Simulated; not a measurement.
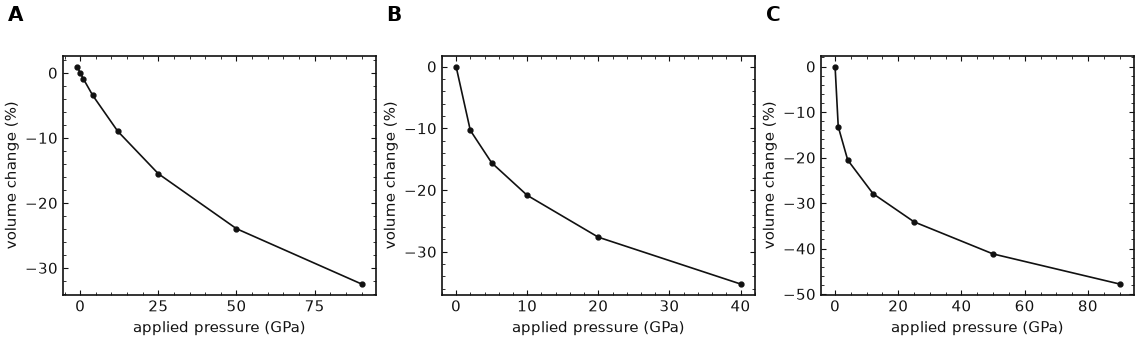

Each panel shows the volume change against applied pressure for one of these solids: MoS₂, R3m (No. 160), 21.8 Å³/atom; Te₂Mo, P6_3/mmc (No. 194), 28.0 Å³/atom; TiAl₃, I4/mmm (No. 139), 15.9 Å³/atom.

Calculation: volume, enthalpy and cell of a crystal along a series of hydrostatic pressures at zero temperature, keeping its symmetry; changes are against the given cell; the k mesh follows the cell and the gap; plane waves with PAW datasets, Γ-centred k mesh; energies extrapolated to zero smearing. Level: PBE, no spin polarisation.

### Match the panels to the solids.

A is TiAl₃ (volume change from −32.47 % to 0.97 %); B is Te₂Mo (volume change from −35.22 % to 0.00 %); C is MoS₂ (volume change from −47.79 % to 0.00 %).

For MoS₂, limits of the calculation: a crossing between the sampled k points may be missed; far from the equilibrium volume; weakly bound, no dispersion correction.

For Te₂Mo, limits of the calculation: a crossing between the sampled k points may be missed; narrow smearing for a metal; weakly bound, no dispersion correction.

For TiAl₃, limits of the calculation: far from the equilibrium volume.

Cost: 21 timed runs behind this (inputs of 3 to 6 atoms) needed 41 s to 5.5 min of wall time each (median 89 s), on one thread of various Arm Neoverse and Intel Xeon processors. Launch command: `dft run input.yaml --threads 1 --pin off --max-ram 2560MiB --backend cpu --events-out ev --progress --plain --runs-dir out`. The hosts were shared with other jobs. The program was a development build.
